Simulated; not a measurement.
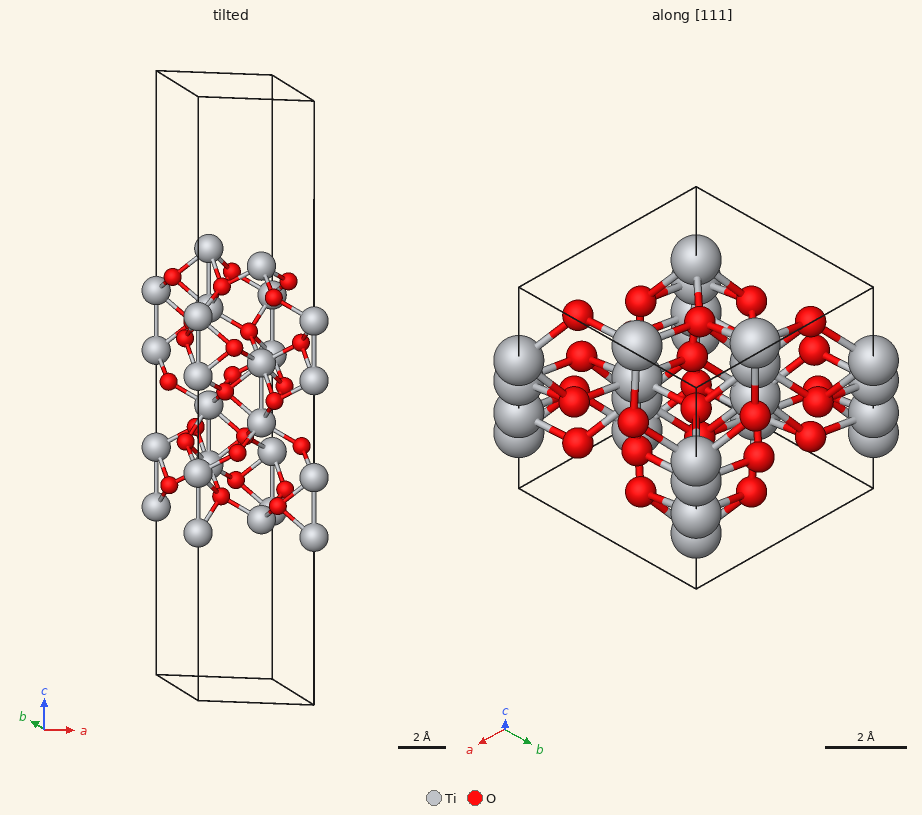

This ball-and-stick model is shown slightly off an axis and along [111]. The simulation cell is drawn as a box.

The structure is one of Ti₄O₅. Counting shared atoms by their share gives 12 Ti, 15 O, or 27 atoms. Coordination numbers (contacts within bonding distance): Ti 3 to 7 (mean 5.8) and O 4. Some metal-metal contacts may not be counted.

It derives from a structure based on an entry of the Crystallography Open Database, from which, or from its relaxed cell, a slab was cut. Earlier steps of the study, as a rule a relaxation of our own, may have changed the cell and positions, so they can lie some per cent off the listed ones. It went into a calculation with the program.

At this level of theory the run's own cell isn't at rest (forces up to 1.3 eV/Å), so its distances can differ from those at equilibrium, the more so the softer the solid.

Cost: the PBE single point behind this (27 atoms in its input) took 95 s on 4 threads of Intel Xeon at 2.5 GHz (Skylake/Cascade Lake), with a peak memory of 2.4 GiB. The host was shared, and the program was a development build.
